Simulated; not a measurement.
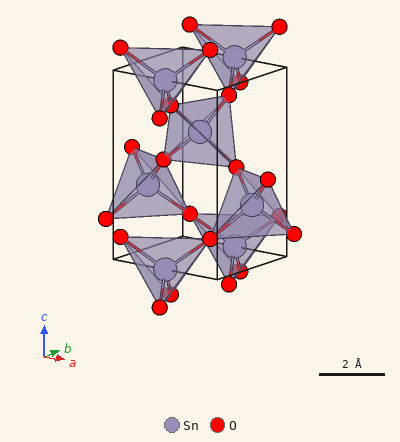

**Figure 1.** The input geometry (polyhedral view of the cell of the calculation, seen slightly off an axis; polyhedra are completed across the faces of the cell). An atom can appear more than once, as a periodic image.

SnO2: geometry relaxation (part 1 of 2)

The run: geometry relaxation of SnO2 (P6₄22, 9 atoms in the cell). Method and program: DFT PBEsol, scalar-relativistic, plane waves, PAW, no spin polarisation.

The structure was made by swapping elements on the sites of another compound; it need not be a known phase. It belongs to a series of runs on one base structure; here: Si -> Sn on all its sites, cell and atoms relaxed.

### Input file
```yaml
crystal:
  lattice:
    - [5.4350298875, 0.0, 0.0]
    - [-2.7175149438, 4.7068739529, 0.0]
    - [0.0, 0.0, 5.9465711049]
  atoms:
    - { symbol: Sn, position: [0.0, 0.5, 0.3333333333] }
    - { symbol: Sn, position: [0.5, 0.5, 0.6666666667] }
    - { symbol: Sn, position: [0.5, 0.0, 0.0] }
    - { symbol: O, position: [0.5845091975, 0.7922545988, 0.8333333333] }
    - { symbol: O, position: [0.7922545988, 0.5845091975, 0.5] }
    - { symbol: O, position: [0.7922545988, 0.2077454012, 0.1666666667] }
    - { symbol: O, position: [0.4154908025, 0.2077454012, 0.8333333333] }
    - { symbol: O, position: [0.2077454012, 0.4154908025, 0.5] }
    - { symbol: O, position: [0.2077454012, 0.7922545988, 0.1666666667] }
basis:
  ecutwfc: 420
kpoints:
  mp_grid: { grid: [6, 6, 4] }
hamiltonian:
  xc: pbesol
scf:
  occupations: { method: gaussian, width: 0.1 }
output:
  forces: true
  stress: true
  eigenvalues: true
relax:
  adjacent_minimum: "off"
  f_tol: 0.05
  max_steps: 60
  cell: { stress_tol: 0.5 }
```

Hardware: 2 threads of Arm Neoverse V1, 24 GiB of memory available, shared host.

Launch command:
```bash
dft run input.yaml --threads 2 --pin off --max-ram 5120MiB --backend cpu --events-out ev --progress --plain --runs-dir out
```

### What the program printed
```
Engine: dft, aarch64-unknown-linux-gnu
Pseudopotentials: kind: paw
Pseudopotential: Sn, paw, valence charge 14, recommended cutoff 420 eV (normal), Sn.paw
Pseudopotential: O, paw, valence charge 6, recommended cutoff 420 eV (normal), O.paw
Functional definition: PBEsol
  exchange = pbesol_x
  correlation = pbesol_c
Crystal: 9 atoms, lattice volume = 152.125 Å³
Basis set: ecut = 420 eV, 2977 PW (Γ), exchange–correlation on 80×80×80 points (8 copies of the dense FFT grid, shifted against one another)
Bands: 48, of which v1, the nominal top of the filled ones, is band 39 counted from 1 (38 counted from 0)
Symmetry: 12 space group operations
Space group: P6422 (ITA 181), of the structure as read, at distance tolerance 5.3e-5 Å
k-points: 21 of 144 (time reversal used)
Non-local potential: Sn, projectors of the file, l = 0: 2, l = 1: 2, l = 2: 2, l = 3: 2
Non-local potential: O, projectors of the file, l = 0: 2, l = 1: 2, l = 2: 1
PAW form: soft (Blöchl's): semilocal exchange-correlation on the pseudo side does not see the compensation charge
PAW frozen core: Sn, regenerated for the run's functional, and the local potential with it (the file was generated under x = pbe(κ = 0.804, μ = 0.2195149727645171), c = pbe(β = 0.06672455060314922))
PAW frozen core: O, regenerated for the run's functional, and the local potential with it (the file was generated under x = pbe(κ = 0.804, μ = 0.2195149727645171), c = pbe(β = 0.06672455060314922))
PAW one-centre angular grid: Sn, 590 points (default); XC on 64 Gauss nodes
PAW one-centre angular grid: O, 110 points (default); XC on 64 Gauss nodes
Initial density: superposition of atomic densities (neutral atoms: chi_scale 0, normalization atom), corrected by the library's trained network
Initial wavefunctions: pseudopotential atomic-orbital guess
Functional: x = pbesol(κ = 0.804, μ = 0.12345679012345678), c = pbesol(β = 0.046)
SCF iter   1: F=—  HF=-21201.493963 eV  |F-HF|=—  |Δ(HF+E_count)|=         —  Δρ=1.33e-2  dr2=1.98e-1  ethr=1.77e-3  ⟨swp⟩=6.9  Hψ=4938  notcnv=0  defer=11
preconditioner: auto → Resta (q_TF=auto, 2.441 Å⁻¹)  ε∞=2.8  [insulator: Δε(μ)=3.539 eV  Ē_g=19.682 eV  σ=0.100 eV  W_gap=1.00  n_scr=28 (ndim 8)  ℏωp=26.6 eV  f_vac=0.300  D(μ)=0.00/eV (n_scr^D=0)  ε∞_Penn≈2.8]
SCF iter   2: F=—  HF=-21201.445661 eV  |F-HF|=—  |Δ(HF+E_count)|=   4.83e-2  Δρ=2.56e-3  dr2=4.15e-3  ethr=2.54e-4  ⟨swp⟩=2.0  Hψ=1674  notcnv=0  defer=61
SCF iter   3: F=—  HF=-21201.446321 eV  |F-HF|=—  |Δ(HF+E_count)|=   6.59e-4  Δρ=1.06e-3  dr2=8.73e-4  ethr=5.32e-6  ⟨swp⟩=3.0  Hψ=1766  notcnv=0  defer=61
SCF iter   4: F=—  HF=-21201.447080 eV  |F-HF|=—  |Δ(HF+E_count)|=   7.59e-4  Δρ=2.41e-4  dr2=8.07e-5  ethr=1.12e-6  ⟨swp⟩=3.0  Hψ=1850  notcnv=0  defer=61
SCF iter   5: F=—  HF=-21201.447171 eV  |F-HF|=—  |Δ(HF+E_count)|=   9.14e-5  Δρ=3.49e-5  dr2=2.35e-6  ethr=1.03e-7  ⟨swp⟩=2.4  Hψ=1586  notcnv=0  defer=61
SCF iter   6: F=—  HF=-21201.447176 eV  |F-HF|=—  |Δ(HF+E_count)|=   4.97e-6  Δρ=6.13e-6  dr2=1.03e-7  ethr=3.01e-9  ⟨swp⟩=2.0  Hψ=1398  notcnv=0  defer=61
SCF iter   7: F=-21201.447177 eV  HF=-21201.447177 eV  |F-HF|=1.37e-8  |Δ(HF+E_count)|=   3.27e-7  Δρ=1.47e-6  dr2=3.88e-9  ethr=1.28e-10  ⟨swp⟩=12.9  Hψ=4962  notcnv=0
SCF 1 converged in 7 iterations: F = -21201.447177 eV  dr2 = 3.88e-9
  greatest PAW one-centre occupation: 0.997 electrons in one spin orbital (limit 2), on the Sn atom at site 2 (counted from 0), in its partial waves of l = 2
relax step   1: F+E_penalty+E_count = -21201.44717653 eV  Δ(F+E_penalty+E_count) = +0.000e0 eV  max|allowed force component| = 3.689e0 eV/Å  Δτ_max = 0.0000 Å  P = +65.019 GPa  Ω = 152.125 Å³  (7 SCF iters, dr2 threshold 1.00e-7 eV, accepted)
Crystal: 9 atoms, lattice volume = 175.027 Å³
Basis set: ecut = 420 eV, 3465 PW (Γ), exchange–correlation on 80×80×80 points (8 copies of the dense FFT grid, shifted against one another)
Initial density: handed on by an earlier stage of this run
Initial wavefunctions: those handed on with the density
iter 1 solved again at ethr=2.20e-3 eV; its pass at ethr=3.10e-3 eV (dr2=1.72e0 eV) is discarded
SCF iter   1: F=—  HF=-21208.420481 eV  |F-HF|=—  |Δ(HF+E_count)|=         —  Δρ=3.32e-2  dr2=1.75e0  ethr=2.20e-3  ⟨swp⟩=1.7  Hψ=5789  notcnv=0
preconditioner: auto → Resta (q_TF=auto, 2.384 Å⁻¹)  ε∞=2.8  [insulator: Δε(μ)=2.902 eV  Ē_g=18.581 eV  σ=0.100 eV  W_gap=1.00  n_scr=40 (ndim 8)  ℏωp=24.8 eV  f_vac=0.360  D(μ)=0.00/eV (n_scr^D=0)  ε∞_Penn≈2.8]
SCF iter   2: F=—  HF=-21207.922992 eV  |F-HF|=—  |Δ(HF+E_count)|=   4.97e-1  Δρ=8.66e-3  dr2=1.23e-1  ethr=2.20e-3  ⟨swp⟩=3.0  Hψ=1664  notcnv=0
SCF iter   3: F=—  HF=-21207.898938 eV  |F-HF|=—  |Δ(HF+E_count)|=   2.41e-2  Δρ=3.66e-3  dr2=4.00e-2  ethr=1.57e-4  ⟨swp⟩=2.4  Hψ=1671  notcnv=0
SCF iter   4: F=—  HF=-21207.896318 eV  |F-HF|=—  |Δ(HF+E_count)|=   2.62e-3  Δρ=7.89e-4  dr2=2.74e-3  ethr=5.13e-5  ⟨swp⟩=2.2  Hψ=1679  notcnv=0  defer=34
SCF iter   5: F=—  HF=-21207.898617 eV  |F-HF|=—  |Δ(HF+E_count)|=   2.30e-3  Δρ=2.65e-4  dr2=1.60e-4  ethr=3.51e-6  ⟨swp⟩=2.3  Hψ=1615  notcnv=0  defer=34
SCF iter   6: F=—  HF=-21207.899122 eV  |F-HF|=—  |Δ(HF+E_count)|=   5.04e-4  Δρ=5.25e-5  dr2=4.60e-6  ethr=2.05e-7  ⟨swp⟩=2.2  Hψ=1514  notcnv=0  defer=34
SCF iter   7: F=-21207.899146 eV  HF=-21207.899145 eV  |F-HF|=1.01e-6  |Δ(HF+E_count)|=   2.37e-5  Δρ=9.10e-6  dr2=1.73e-7  ethr=1.15e-9  ⟨swp⟩=12.4  Hψ=5560  notcnv=0
SCF 2 converged in 7 iterations: F = -21207.899146 eV  dr2 = 1.73e-7
  greatest PAW one-centre occupation: 0.995 electrons in one spin orbital (limit 2), on the Sn atom at site 1 (counted from 0), in its partial waves of l = 2
relax step   2: F+E_penalty+E_count = -21207.89914623 eV  Δ(F+E_penalty+E_count) = -6.452e0 eV  max|allowed force component| = 1.650e0 eV/Å  Δτ_max = 0.0333 Å  P = +23.825 GPa  Ω = 175.027 Å³  energy of the carried Pulay correction = -1.180e-1 eV  (7 SCF iters, dr2 threshold 9.00e-7 eV, accepted)
Crystal: 9 atoms, lattice volume = 190.120 Å³
Basis set: ecut = 420 eV, 3753 PW (Γ), exchange–correlation on 80×80×80 points (8 copies of the dense FFT grid, shifted against one another)
iter 1 solved again at ethr=8.78e-4 eV; its pass at ethr=3.10e-3 eV (dr2=6.85e-1 eV) is discarded
SCF iter   1: F=—  HF=-21209.769918 eV  |F-HF|=—  |Δ(HF+E_count)|=         —  Δρ=2.11e-2  dr2=6.92e-1  ethr=8.78e-4  ⟨swp⟩=2.2  Hψ=5297  notcnv=0
preconditioner: auto → Resta (q_TF=auto, 2.352 Å⁻¹)  ε∞=2.7  [insulator: Δε(μ)=2.336 eV  Ē_g=18.087 eV  σ=0.100 eV  W_gap=1.00  n_scr=40 (ndim 8)  ℏωp=23.8 eV  f_vac=0.354  D(μ)=0.00/eV (n_scr^D=0)  ε∞_Penn≈2.7]
SCF iter   2: F=—  HF=-21209.581637 eV  |F-HF|=—  |Δ(HF+E_count)|=   1.88e-1  Δρ=6.15e-3  dr2=5.99e-2  ethr=8.78e-4  ⟨swp⟩=2.7  Hψ=1607  notcnv=0
SCF iter   3: F=—  HF=-21209.571325 eV  |F-HF|=—  |Δ(HF+E_count)|=   1.03e-2  Δρ=2.62e-3  dr2=1.62e-2  ethr=7.68e-5  ⟨swp⟩=2.3  Hψ=1531  notcnv=0
SCF iter   4: F=—  HF=-21209.570497 eV  |F-HF|=—  |Δ(HF+E_count)|=   8.28e-4  Δρ=9.21e-4  dr2=2.72e-3  ethr=2.08e-5  ⟨swp⟩=2.8  Hψ=1443  notcnv=0
SCF iter   5: F=—  HF=-21209.570802 eV  |F-HF|=—  |Δ(HF+E_count)|=   3.05e-4  Δρ=1.81e-4  dr2=1.63e-4  ethr=3.48e-6  ⟨swp⟩=2.4  Hψ=1718  notcnv=0
SCF iter   6: F=—  HF=-21209.571049 eV  |F-HF|=—  |Δ(HF+E_count)|=   2.48e-4  Δρ=3.85e-5  dr2=3.81e-6  ethr=2.08e-7  ⟨swp⟩=2.1  Hψ=1415  notcnv=0
SCF iter   7: F=-21209.571065 eV  HF=-21209.571064 eV  |F-HF|=6.94e-7  |Δ(HF+E_count)|=   1.48e-5  Δρ=8.46e-6  dr2=1.52e-7  ethr=1.15e-9  ⟨swp⟩=9.9  Hψ=5278  notcnv=0
SCF 3 converged in 7 iterations: F = -21209.571065 eV  dr2 = 1.52e-7
  greatest PAW one-centre occupation: 0.994 electrons in one spin orbital (limit 2), on the Sn atom at site 1 (counted from 0), in its partial waves of l = 2
relax step   3: F+E_penalty+E_count = -21209.57106478 eV  Δ(F+E_penalty+E_count) = -1.672e0 eV  max|allowed force component| = 5.676e-1 eV/Å  Δτ_max = 0.0568 Å  P = +6.017 GPa  Ω = 190.120 Å³  energy of the carried Pulay correction = -1.872e-1 eV  (7 SCF iters, dr2 threshold 9.00e-7 eV, accepted)
Crystal: 9 atoms, lattice volume = 192.887 Å³
iter 1 solved again at ethr=3.09e-4 eV; its pass at ethr=3.10e-3 eV (dr2=2.41e-1 eV) is discarded
SCF iter   1: F=—  HF=-21209.829437 eV  |F-HF|=—  |Δ(HF+E_count)|=         —  Δρ=1.55e-2  dr2=2.43e-1  ethr=3.09e-4  ⟨swp⟩=2.1  Hψ=5287  notcnv=0
preconditioner: auto → Resta (q_TF=auto, 2.346 Å⁻¹)  ε∞=2.8  [insulator: Δε(μ)=2.058 eV  Ē_g=17.802 eV  σ=0.100 eV  W_gap=1.00  n_scr=40 (ndim 8)  ℏωp=23.6 eV  f_vac=0.330  D(μ)=0.00/eV (n_scr^D=0)  ε∞_Penn≈2.8]
SCF iter   2: F=—  HF=-21209.769956 eV  |F-HF|=—  |Δ(HF+E_count)|=   5.95e-2  Δρ=5.43e-3  dr2=3.30e-2  ethr=3.09e-4  ⟨swp⟩=2.1  Hψ=1619  notcnv=0
SCF iter   3: F=—  HF=-21209.764811 eV  |F-HF|=—  |Δ(HF+E_count)|=   5.14e-3  Δρ=2.84e-3  dr2=7.25e-3  ethr=4.23e-5  ⟨swp⟩=2.1  Hψ=1239  notcnv=0
SCF iter   4: F=—  HF=-21209.763911 eV  |F-HF|=—  |Δ(HF+E_count)|=   9.00e-4  Δρ=5.58e-4  dr2=4.36e-4  ethr=9.29e-6  ⟨swp⟩=2.0  Hψ=1348  notcnv=0
SCF iter   5: F=—  HF=-21209.763897 eV  |F-HF|=—  |Δ(HF+E_count)|=   1.37e-5  Δρ=8.32e-5  dr2=2.52e-5  ethr=5.59e-7  ⟨swp⟩=2.0  Hψ=1407  notcnv=0
SCF iter   6: F=—  HF=-21209.763926 eV  |F-HF|=—  |Δ(HF+E_count)|=   2.92e-5  Δρ=1.93e-5  dr2=1.12e-6  ethr=3.24e-8  ⟨swp⟩=2.7  Hψ=1686  notcnv=0
SCF iter   7: F=-21209.763928 eV  HF=-21209.763928 eV  |F-HF|=9.74e-8  |Δ(HF+E_count)|=   1.58e-6  Δρ=3.55e-6  dr2=3.01e-8  ethr=1.15e-9  ⟨swp⟩=9.3  Hψ=4777  notcnv=0
SCF 4 converged in 7 iterations: F = -21209.763928 eV  dr2 = 3.01e-8
relax step   4: F+E_penalty+E_count = -21209.76392804 eV  Δ(F+E_penalty+E_count) = -1.929e-1 eV  max|allowed force component| = 6.562e-3 eV/Å  Δτ_max = 0.0829 Å  P = +0.409 GPa  Ω = 192.887 Å³  energy of the carried Pulay correction = -1.993e-1 eV  (7 SCF iters, dr2 threshold 9.00e-7 eV, accepted)
Crystal: 9 atoms, lattice volume = 193.113 Å³
iter 1 solved again at ethr=1.30e-6 eV; its pass at ethr=3.10e-3 eV (dr2=1.02e-3 eV) is discarded
SCF iter   1: F=—  HF=-21209.764518 eV  |F-HF|=—  |Δ(HF+E_count)|=         —  Δρ=8.91e-4  dr2=9.01e-4  ethr=1.30e-6  ⟨swp⟩=2.2  Hψ=5327  notcnv=0
preconditioner: auto → Resta (q_TF=auto, 2.346 Å⁻¹)  ε∞=2.8  [insulator: Δε(μ)=2.138 eV  Ē_g=17.815 eV  σ=0.100 eV  W_gap=1.00  n_scr=40 (ndim 8)  ℏωp=23.6 eV  f_vac=0.326  D(μ)=0.00/eV (n_scr^D=0)  ε∞_Penn≈2.8]
SCF iter   2: F=—  HF=-21209.764547 eV  |F-HF|=—  |Δ(HF+E_count)|=   2.93e-5  Δρ=4.81e-4  dr2=2.92e-4  ethr=1.16e-6  ⟨swp⟩=1.0  Hψ=1008  notcnv=0
SCF iter   3: F=—  HF=-21209.764594 eV  |F-HF|=—  |Δ(HF+E_count)|=   4.67e-5  Δρ=1.85e-4  dr2=5.70e-5  ethr=3.74e-7  ⟨swp⟩=2.1  Hψ=1427  notcnv=0
SCF iter   4: F=—  HF=-21209.764594 eV  |F-HF|=—  |Δ(HF+E_count)|=   3.42e-8  Δρ=5.40e-5  dr2=3.04e-6  ethr=7.31e-8  ⟨swp⟩=2.2  Hψ=1428  notcnv=0
SCF iter   5: F=-21209.764598 eV  HF=-21209.764598 eV  |F-HF|=1.64e-7  |Δ(HF+E_count)|=   3.63e-6  Δρ=1.67e-5  dr2=4.44e-7  ethr=9.12e-10  ⟨swp⟩=8.8  Hψ=4684  notcnv=0
SCF 5 converged in 5 iterations: F = -21209.764598 eV  dr2 = 4.44e-7
relax step   5: F+E_penalty+E_count = -21209.76459757 eV  Δ(F+E_penalty+E_count) = -6.695e-4 eV  max|allowed force component| = 1.186e-2 eV/Å  Δτ_max = 0.0014 Å  P = +0.340 GPa  Ω = 193.113 Å³  energy of the carried Pulay correction = -2.003e-1 eV  (5 SCF iters, dr2 threshold 7.12e-7 eV, accepted)
Basis set: ecut = 420 eV, 3753 PW (Γ), exchange–correlation on 80×80×90 points (8 copies of the dense FFT grid, shifted against one another)
Initial wavefunctions: pseudopotential atomic-orbital guess (no wavefunctions were taken with the density)
iter 1 solved again at ethr=4.48e-6 eV; its pass at ethr=3.10e-3 eV (dr2=3.49e-3 eV) is discarded
SCF iter   1: F=—  HF=-21210.204269 eV  |F-HF|=—  |Δ(HF+E_count)|=         —  Δρ=3.30e-3  dr2=4.07e-3  ethr=4.48e-6  ⟨swp⟩=2.6  Hψ=6407  notcnv=0
preconditioner: auto → Resta (q_TF=auto, 2.346 Å⁻¹)  ε∞=2.8  [insulator: Δε(μ)=2.151 eV  Ē_g=17.817 eV  σ=0.100 eV  W_gap=1.00  n_scr=40 (ndim 8)  ℏωp=23.6 eV  f_vac=0.327  D(μ)=0.00/eV (n_scr^D=0)  ε∞_Penn≈2.8]
SCF iter   2: F=—  HF=-21210.210326 eV  |F-HF|=—  |Δ(HF+E_count)|=   6.06e-3  Δρ=1.46e-3  dr2=1.14e-3  ethr=4.48e-6  ⟨swp⟩=2.0  Hψ=1512  notcnv=0
SCF iter   3: F=—  HF=-21210.212157 eV  |F-HF|=—  |Δ(HF+E_count)|=   1.83e-3  Δρ=7.21e-4  dr2=1.33e-4  ethr=1.46e-6  ⟨swp⟩=2.0  Hψ=1312  notcnv=0
SCF iter   4: F=—  HF=-21210.212743 eV  |F-HF|=—  |Δ(HF+E_count)|=   5.87e-4  Δρ=2.63e-5  dr2=8.13e-7  ethr=1.71e-7  ⟨swp⟩=2.0  Hψ=1512  notcnv=0
SCF iter   5: F=—  HF=-21210.212854 eV  |F-HF|=—  |Δ(HF+E_count)|=   1.10e-4  Δρ=5.68e-6  dr2=3.77e-8  ethr=1.04e-9  ⟨swp⟩=2.6  Hψ=1649  notcnv=0
SCF iter   6: F=-21210.212854 eV  HF=-21210.212854 eV  |F-HF|=3.17e-9  |Δ(HF+E_count)|=   3.45e-8  Δρ=1.11e-6  dr2=2.83e-9  ethr=1.15e-11  ⟨swp⟩=7.3  Hψ=4362  notcnv=0
SCF 6 converged in 6 iterations: F = -21210.212854 eV  dr2 = 2.83e-9
relax step   6: F+E_penalty+E_count = -21210.21285387 eV  Δ(F+E_penalty+E_count) = -4.483e-1 eV  max|allowed force component| = 2.563e-2 eV/Å  Δτ_max = 0.0000 Å  P = +2.754 GPa  Ω = 193.113 Å³  stress off target by 3.10e0 GPa  SCF on the basis re-selected at this cell (its energy is not comparable with the rows above)  (6 SCF iters)
basis re-selected at this cell: Δ(F+E_penalty+E_count) = -4.483e-1 eV, ΔP = +2.413 GPa vs the last step (what re-selecting the basis moved, of the pressure what is left beyond the Pulay correction that the steps carried, after the strain that the cell walked since its last selection, with what the two solves' SCF thresholds leave and, on support functions, any second-order correction that the steps lacked; it is no measure of the basis error at this ecutwfc). The dense FFT grid was sized anew with the basis: this SCF ran on 40×40×45 points, the steps before it on 40×40×40, so part of this shift can come from that change (see relax.cell in the input reference). This SCF's stress stands 3.10e0 GPa from its target on what of the cell is left free (relax.cell.stress_tol is 5.00e-1 GPa) and its largest allowed force component is 2.56e-2 eV/Å (relax.f_tol is 5.00e-2 eV/Å): not within both, so this SCF does not close the relaxation
Crystal: 9 atoms, lattice volume = 198.229 Å³
Basis set: ecut = 420 eV, 3861 PW (Γ), exchange–correlation on 80×80×90 points (8 copies of the dense FFT grid, shifted against one another)
iter 1 solved again at ethr=2.18e-5 eV; its pass at ethr=3.10e-3 eV (dr2=1.70e-2 eV) is discarded
SCF iter   1: F=—  HF=-21210.269183 eV  |F-HF|=—  |Δ(HF+E_count)|=         —  Δρ=4.74e-3  dr2=1.64e-2  ethr=2.18e-5  ⟨swp⟩=2.2  Hψ=4813  notcnv=0
preconditioner: auto → Resta (q_TF=auto, 2.335 Å⁻¹)  ε∞=2.7  [insulator: Δε(μ)=2.096 eV  Ē_g=17.785 eV  σ=0.100 eV  W_gap=1.00  n_scr=52 (ndim 8)  ℏωp=23.3 eV  f_vac=0.342  D(μ)=0.00/eV (n_scr^D=0)  ε∞_Penn≈2.7]
SCF iter   2: F=—  HF=-21210.265735 eV  |F-HF|=—  |Δ(HF+E_count)|=   3.45e-3  Δρ=2.26e-3  dr2=5.10e-3  ethr=2.11e-5  ⟨swp⟩=2.0  Hψ=1690  notcnv=0
SCF iter   3: F=—  HF=-21210.265032 eV  |F-HF|=—  |Δ(HF+E_count)|=   7.02e-4  Δρ=1.04e-3  dr2=1.49e-3  ethr=6.54e-6  ⟨swp⟩=2.0  Hψ=1355  notcnv=0
SCF iter   4: F=—  HF=-21210.264693 eV  |F-HF|=—  |Δ(HF+E_count)|=   3.40e-4  Δρ=1.53e-4  dr2=5.95e-5  ethr=1.90e-6  ⟨swp⟩=2.0  Hψ=1384  notcnv=0
SCF iter   5: F=—  HF=-21210.264873 eV  |F-HF|=—  |Δ(HF+E_count)|=   1.81e-4  Δρ=4.77e-5  dr2=5.99e-6  ethr=7.63e-8  ⟨swp⟩=2.0  Hψ=1347  notcnv=0
SCF iter   6: F=-21210.264889 eV  HF=-21210.264887 eV  |F-HF|=1.06e-6  |Δ(HF+E_count)|=   1.41e-5  Δρ=9.59e-6  dr2=2.63e-7  ethr=1.15e-9  ⟨swp⟩=9.6  Hψ=5179  notcnv=0
SCF 7 converged in 6 iterations: F = -21210.264889 eV  dr2 = 2.63e-7
  greatest PAW one-centre occupation: 0.994 electrons in one spin orbital (limit 2), on the Sn atom at site 0 (counted from 0), in its partial waves of l = 2
relax step   7: F+E_penalty+E_count = -21210.26488851 eV  Δ(F+E_penalty+E_count) = -5.203e-2 eV  max|allowed force component| = 3.141e-3 eV/Å  Δτ_max = 0.0363 Å  P = +1.361 GPa  Ω = 198.229 Å³  energy of the carried Pulay correction = -1.668e-2 eV  (6 SCF iters, dr2 threshold 9.00e-7 eV, accepted)
Crystal: 9 atoms, lattice volume = 204.462 Å³
Basis set: ecut = 420 eV, 3959 PW (Γ), exchange–correlation on 80×80×90 points (8 copies of the dense FFT grid, shifted against one another)
iter 1 solved again at ethr=2.96e-5 eV; its pass at ethr=3.10e-3 eV (dr2=2.31e-2 eV) is discarded
SCF iter   1: F=—  HF=-21210.266110 eV  |F-HF|=—  |Δ(HF+E_count)|=         —  Δρ=5.36e-3  dr2=2.22e-2  ethr=2.96e-5  ⟨swp⟩=2.3  Hψ=4856  notcnv=0
preconditioner: auto → Resta (q_TF=auto, 2.323 Å⁻¹)  ε∞=2.7  [insulator: Δε(μ)=1.975 eV  Ē_g=17.756 eV  σ=0.100 eV  W_gap=1.00  n_scr=52 (ndim 8)  ℏωp=22.9 eV  f_vac=0.354  D(μ)=0.00/eV (n_scr^D=0)  ε∞_Penn≈2.7]
SCF iter   2: F=—  HF=-21210.261567 eV  |F-HF|=—  |Δ(HF+E_count)|=   4.54e-3  Δρ=2.62e-3  dr2=6.79e-3  ethr=2.85e-5  ⟨swp⟩=2.0  Hψ=1612  notcnv=0
SCF iter   3: F=—  HF=-21210.260530 eV  |F-HF|=—  |Δ(HF+E_count)|=   1.04e-3  Δρ=9.61e-4  dr2=1.42e-3  ethr=8.70e-6  ⟨swp⟩=2.0  Hψ=1368  notcnv=0
SCF iter   4: F=—  HF=-21210.260236 eV  |F-HF|=—  |Δ(HF+E_count)|=   2.94e-4  Δρ=1.76e-4  dr2=9.09e-5  ethr=1.82e-6  ⟨swp⟩=2.0  Hψ=1393  notcnv=0
SCF iter   5: F=—  HF=-21210.260505 eV  |F-HF|=—  |Δ(HF+E_count)|=   2.69e-4  Δρ=6.13e-5  dr2=1.01e-5  ethr=1.17e-7  ⟨swp⟩=2.0  Hψ=1327  notcnv=0
SCF iter   6: F=-21210.260530 eV  HF=-21210.260528 eV  |F-HF|=1.61e-6  |Δ(HF+E_count)|=   2.29e-5  Δρ=1.10e-5  dr2=3.75e-7  ethr=1.15e-9  ⟨swp⟩=7.6  Hψ=5459  notcnv=0
SCF 8 converged in 6 iterations: F = -21210.260530 eV  dr2 = 3.75e-7
relax step   8: F+E_penalty+E_count = -21210.26052983 eV  Δ(F+E_penalty+E_count) = +4.359e-3 eV  max|allowed force component| = 7.790e-3 eV/Å  Δτ_max = 0.0409 Å  P = -0.340 GPa  Ω = 204.462 Å³  energy of the carried Pulay correction = -3.984e-2 eV  (6 SCF iters, dr2 threshold 9.00e-7 eV, accepted)
iter 1 solved again at ethr=1.79e-7 eV; its pass at ethr=3.10e-3 eV (dr2=1.40e-4 eV) is discarded
SCF iter   1: F=—  HF=-21210.302007 eV  |F-HF|=—  |Δ(HF+E_count)|=         —  Δρ=4.67e-4  dr2=6.58e-5  ethr=1.79e-7  ⟨swp⟩=3.7  Hψ=7068  notcnv=0
preconditioner: auto → Resta (q_TF=auto, 2.323 Å⁻¹)  ε∞=2.7  [insulator: Δε(μ)=1.953 eV  Ē_g=17.792 eV  σ=0.100 eV  W_gap=1.00  n_scr=52 (ndim 8)  ℏωp=22.9 eV  f_vac=0.348  D(μ)=0.00/eV (n_scr^D=0)  ε∞_Penn≈2.7]
SCF iter   2: F=—  HF=-21210.304105 eV  |F-HF|=—  |Δ(HF+E_count)|=   2.10e-3  Δρ=2.20e-4  dr2=2.17e-5  ethr=8.44e-8  ⟨swp⟩=2.0  Hψ=1512  notcnv=0
SCF iter   3: F=—  HF=-21210.304647 eV  |F-HF|=—  |Δ(HF+E_count)|=   5.43e-4  Δρ=1.01e-4  dr2=2.50e-6  ethr=2.78e-8  ⟨swp⟩=2.0  Hψ=1344  notcnv=0
SCF iter   4: F=—  HF=-21210.304831 eV  |F-HF|=—  |Δ(HF+E_count)|=   1.84e-4  Δρ=4.12e-6  dr2=3.18e-8  ethr=3.20e-9  ⟨swp⟩=2.0  Hψ=1512  notcnv=0
SCF iter   5: F=-21210.304831 eV  HF=-21210.304831 eV  |F-HF|=4.65e-9  |Δ(HF+E_count)|=   7.94e-8  Δρ=1.33e-6  dr2=4.75e-9  ethr=1.15e-11  ⟨swp⟩=8.2  Hψ=4334  notcnv=0
SCF 9 converged in 5 iterations: F = -21210.304831 eV  dr2 = 4.75e-9
relax step   9: F+E_penalty+E_count = -21210.30483120 eV  Δ(F+E_penalty+E_count) = -4.430e-2 eV  max|allowed force component| = 5.351e-3 eV/Å  Δτ_max = 0.0000 Å  P = -0.215 GPa  Ω = 204.462 Å³  stress off target by 2.58e-1 GPa  SCF on the basis re-selected at this cell (its energy is not comparable with the rows above)  (5 SCF iters)
```

Timing: the PBEsol cell relaxation behind this (9 atoms in its input) took 78 s on 2 threads of Arm Neoverse V1. The machine was shared with other jobs. The program was a development build.
